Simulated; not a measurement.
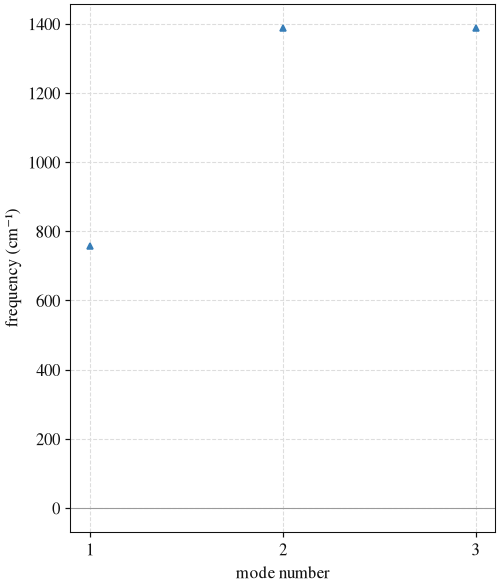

The figure shows the zone-centre optical phonon frequencies (the three acoustic modes are left out).

Computed with an electronic-structure code: harmonic phonon frequencies at the zone centre with atoms at rest in the given cell, without the long-range term of polar modes, the three translations left out, imaginary frequencies are negative; plane waves with PAW datasets, Γ-centred k mesh. Level: LDA, no spin polarisation.

For which of these solids was it computed?
A. Al₂Ru, I4/mmm (No. 139), 13.4 Å³/atom
B. AlCu₃, Pm-3m (No. 221), 11.6 Å³/atom
C. BN, R3m (No. 160), 8.6 Å³/atom

C, BN: modes from 758.0 to 1386.8 cm⁻¹. The others give: Al₂Ru, modes from 254.2 to 449.4 cm⁻¹; AlCu₃, modes from 168.4 to 311.4 cm⁻¹.

For Al₂Ru, limits of the calculation: metal sensitive to the k mesh.

For AlCu₃, limits of the calculation: metal sensitive to the k mesh.

For BN, limits of the calculation: symmetry narrowed by fft grid.

Run times: 3 timed runs behind this (LDA phonon) took 84 s to 2.5 min of wall time each, on one thread of various AMD EPYC and Intel Xeon processors. The hosts were shared, and the program was a development build.
